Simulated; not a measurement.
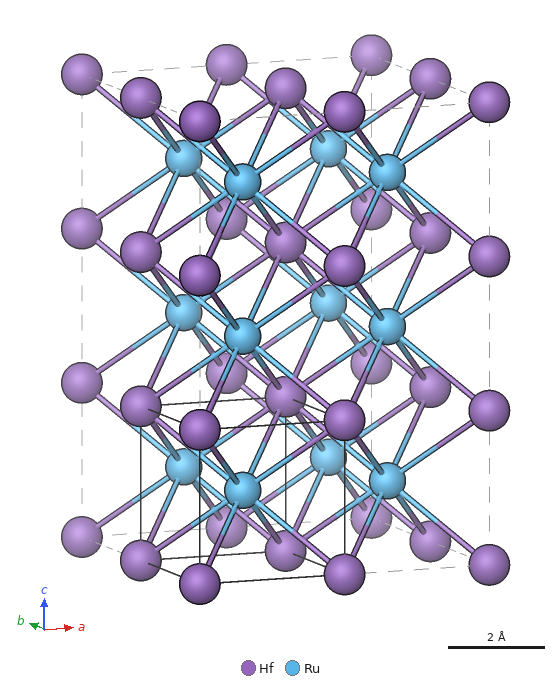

A ball-and-stick picture of a crystal structure, seen slightly off an axis. The structure is repeated 2×2×3 times; solid lines mark one conventional unit cell. Cell: a = 3.280 Å, b = 3.280 Å, c = 3.280 Å, α = 90.00°, β = 90.00°, γ = 90.00°.

The solid is HfRu. Space group: Pm-3m (No. 221). Lattice: primitive cubic. The arrangement is known as caesium chloride (CsCl, B2) type. Counting shared atoms by their share gives 1 Hf, 1 Ru, or 2 atoms. Each Hf atom is coordinated by eight Ru in a cubic arrangement at about 2.8 Å. Ru bonds to eight Hf in a cubic arrangement at about 2.8 Å. Some metal-metal contacts may not be counted. The bonds build a three-dimensional framework.

Its origin is a structure based on an entry of the Crystallography Open Database. The cell was then strained or its atoms displaced on purpose. The program was used for an electronic-structure calculation on it.

At this level of theory the cell isn't at rest (stretched, at -5 GPa), so its distances can differ from those at equilibrium, the more so the softer the solid.

The PBE single point behind this (2 atoms in its input) took 5.6 s (wall time) on one thread of Arm Neoverse V1. Launch command: `dft run input.yaml --threads 1 --pin off --max-ram 2560MiB --backend cpu --events-out ev --progress --plain --runs-dir out`. The host was shared, and the program was a development build.
